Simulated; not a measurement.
```
Si O
1.0
     4.71916    0.00000    0.00000
     0.00000    9.43251    0.00000
     0.00000    0.00000   14.72555
Si O
16 32
Cartesian
  3.5394 2.3581 6.4317
  1.1798 7.0744 6.4317
  1.1798 2.3581 13.7945
  3.5394 7.0744 13.7945
  2.3596 0.0000 2.7503
  0.0000 4.7163 2.7503
  0.0000 0.0000 10.1131
  2.3596 4.7163 10.1131
  0.0000 0.0000 4.6125
  2.3596 4.7163 4.6125
  2.3596 0.0000 11.9753
  0.0000 4.7163 11.9753
  3.5394 2.3581 0.9311
  1.1798 7.0744 0.9311
  1.1798 2.3581 8.2939
  3.5394 7.0744 8.2939
  1.1798 0.5984 3.6814
  3.5394 5.3147 3.6814
  3.5394 0.5984 11.0442
  1.1798 5.3147 11.0442
  1.1798 4.1179 3.6814
  3.5394 8.8341 3.6814
  3.5394 4.1179 11.0442
  1.1798 8.8341 11.0442
  2.3596 2.9565 0.0000
  0.0000 7.6728 0.0000
  0.0000 2.9565 7.3628
  2.3596 7.6728 7.3628
  0.0000 1.7597 0.0000
  2.3596 6.4760 0.0000
  2.3596 1.7597 7.3628
  0.0000 6.4760 7.3628
  2.9495 3.5372 5.5221
  0.5899 8.2534 5.5221
  0.5899 3.5372 12.8849
  2.9495 8.2534 12.8849
  2.9495 1.1791 1.8407
  0.5899 5.8953 1.8407
  0.5899 1.1791 9.2035
  2.9495 5.8953 9.2035
  4.1293 3.5372 1.8407
  1.7697 8.2534 1.8407
  1.7697 3.5372 9.2035
  4.1293 8.2534 9.2035
  4.1293 1.1791 5.5221
  1.7697 5.8953 5.5221
  1.7697 1.1791 12.8849
  4.1293 5.8953 12.8849
```

Space group Fddd; a structure from a database of computed crystals, not necessarily the ambient phase.

These are results of an electronic-structure code, Kohn-Sham DFT of a periodic cell, LDA, built-in PAW, not measurements.

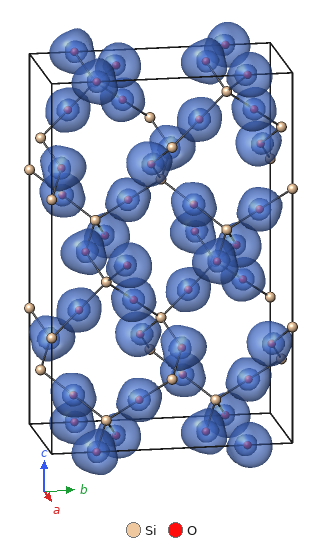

SiO2. Isosurface of the electron localisation function at 0.75 (blue), seen slightly off an axis. Only the valence region is drawn (cores and ρ < 0.01 e/Å³ removed). Sticks mark near contacts.

In a PAW calculation such maps are meaningful between the atoms, not at the nuclei.

### Where are the electrons localised?

The surface consists of 32 regions on O in which the atom's valence shell and bonds are merged, counted in one cell of 48 atoms. Regions shared between cells count once.

Values along the shortest contacts:
Si–O (1.60 Å): the ELF peaks at about 0.85 between the atoms: a short, strongly polar bond.

Time and hardware: the run behind this (12 atoms in its input) took 44 s (wall time) on 4 threads of Arm Neoverse V1, with a peak memory of 1.4 GiB. The command was `dft run input.yaml --threads 4 --pin off --max-ram 11264MiB --backend cpu --events-out ev --progress --plain --runs-dir out`. The host was shared with other jobs. The program was a development build.
